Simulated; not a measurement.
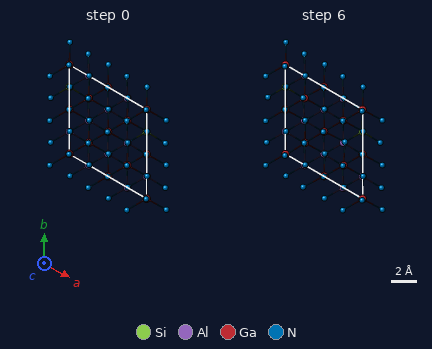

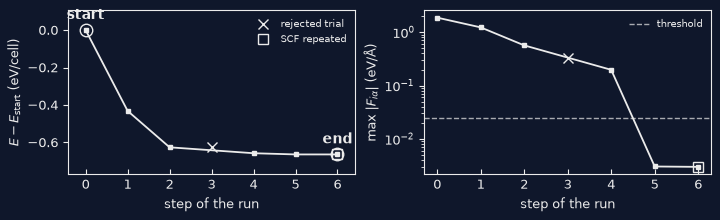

First and last geometry of a relaxation of a defect cell of composition Al₇Ga₈SiN₁₆ (coarse preliminary run), with the history of the run. The picture is a ball-and-stick view of the cell of the calculation, seen along the c axis.

Case: Si on a Al site (c), charge +0, atoms relaxed at the host's cell.

Theory: DFT PBE, scalar-relativistic, plane waves, PAW.

The input:
```yaml
crystal:
  lattice:
    - [-6.3365469572, 0.0, -4.4631407452]
    - [6.3365469572, 0.0, -4.4631407452]
    - [0.0, -6.3365469572, 4.4631407452]
  atoms:
    - { symbol: Si, position: [1.0, 0.75, 0.25], spin: 0.2 }
    - { symbol: Al, position: [0.25, 0.0, 0.75] }
    - { symbol: Al, position: [0.25, 0.5, 0.25] }
    - { symbol: Al, position: [0.75, 0.0, 0.25] }
    - { symbol: Al, position: [1.0, 0.25, 0.75] }
    - { symbol: Al, position: [0.5, 0.75, 0.75] }
    - { symbol: Al, position: [0.5, 0.25, 0.25] }
    - { symbol: Al, position: [0.75, 0.5, 0.75] }
    - { symbol: Ga, position: [0.75, 0.75, 0.5] }
    - { symbol: Ga, position: [0.0, 0.0, 0.0] }
    - { symbol: Ga, position: [0.0, 0.5, 0.5] }
    - { symbol: Ga, position: [0.5, 0.0, 0.5] }
    - { symbol: Ga, position: [0.75, 0.25, 0.0] }
    - { symbol: Ga, position: [0.25, 0.75, 0.0] }
    - { symbol: Ga, position: [0.25, 0.25, 0.5] }
    - { symbol: Ga, position: [0.5, 0.5, 0.0] }
    - { symbol: "N", position: [0.0058625417, 0.7558625417, 0.5], spin: 0.2 }
    - { symbol: "N", position: [0.2558625417, 0.0058625417, 0.0] }
    - { symbol: "N", position: [0.2558625417, 0.5058625417, 0.5] }
    - { symbol: "N", position: [0.7558625417, 0.0058625417, 0.5] }
    - { symbol: "N", position: [0.0058625417, 0.2558625417, 0.0] }
    - { symbol: "N", position: [0.5058625417, 0.7558625417, 0.0] }
    - { symbol: "N", position: [0.5058625417, 0.2558625417, 0.5] }
    - { symbol: "N", position: [0.7558625417, 0.5058625417, 0.0], spin: 0.2 }
    - { symbol: "N", position: [0.9941374583, 0.9941374583, 0.25], spin: 0.2 }
    - { symbol: "N", position: [0.2441374583, 0.2441374583, 0.75] }
    - { symbol: "N", position: [0.2441374583, 0.7441374583, 0.25], spin: 0.2 }
    - { symbol: "N", position: [0.7441374583, 0.2441374583, 0.25] }
    - { symbol: "N", position: [0.9941374583, 0.4941374583, 0.75] }
    - { symbol: "N", position: [0.4941374583, 0.9941374583, 0.75] }
    - { symbol: "N", position: [0.4941374583, 0.4941374583, 0.25] }
    - { symbol: "N", position: [0.7441374583, 0.7441374583, 0.75] }
  host:
    lattice:
      - [3.1682734786, 0.0, 0.0]
      - [0.0, 3.1682734786, 0.0]
      - [0.0, 0.0, 4.4631407452]
    atoms:
      - { symbol: Al, position: [0.5, 0.5, 0.5] }
      - { symbol: Ga, position: [0.0, 0.0, 0.0] }
      - { symbol: "N", position: [0.5, 0.0, 0.7382749166] }
      - { symbol: "N", position: [0.0, 0.5, 0.2617250834] }
basis:
  ecutwfc: 420
  xc_grid: 2
kpoints:
  mp_grid: { grid: [1, 1, 1], shift: [0.0, 0.0, 0.0] }
hamiltonian:
  xc: pbe
scf:
  occupations: { method: gaussian, width: 0.01 }
output:
  forces: true
  stress: false
  eigenvalues: true
  populations: true
  charged_corrections:
    defect_position: [1.0, 0.75, 0.25]
    epsilon: [[9.6244, 0.0, 0.0], [0.0, 9.6244, 0.0], [0.0, 0.0, 9.6691]]
magnetization:
  spin_polarized: true
relax:
  adjacent_minimum: "off"
  f_tol: 0.025
  max_steps: 45
```

Run as
```bash
dft run input.yaml --threads 4 --pin off --max-ram 10240MiB --backend cpu --events-out ev --progress --plain --runs-dir out
```

Question: Read the history and describe the run.

Answer: It converged. Over 4 accepted moves (6 points after the start) the energy falls by 0.664 eV per cell of the calculation. The largest force component goes from 1.9 to 0.003 eV/Å. The line search rejected the trial step at point 3 of the run, counted from 0. 1 step only repeated the SCF at the same geometry. The largest moves, 0.12 Å, are those of N17, N24, N25 and N27. N27 goes along −a. Largest moves by element: N 0.12 Å, Al 0.02 Å, Ga 0.02 Å. Si stays in place. The cell stays as it was. Among the contacts that change: Si1–N17 1.908 → 1.789 Å, Ga10–N25 1.968 → 2.027 Å, Al2–N17 1.908 → 1.954 Å, Al2–N26 1.908 → 1.895 Å. Among the angles between lasting bonds that change: Ga13–N24–Ga16 107.2° → 104.1°, Si1–N24–Al8 112.3° → 115.1°, Al8–N24–Ga13 109.3° → 106.5°. The run took 33 s on 4 threads of Arm Neoverse N1, on a shared host, peak memory 0.67 GiB.

```csv
step,"E − E(0), meV/atom","largest force component, eV/Å",note
0,0.00,1.8760,
1,-13.50,1.2324,
2,-19.57,0.5670,
3,-19.48,0.3294,rejected
4,-20.56,0.1974,
5,-20.76,0.0030,
6,-20.76,0.0030,"same geometry, SCF repeated"
```

Limits of the set-up: the periodic images lie only 7.8 Å apart, so the values are limited by the cell's size.
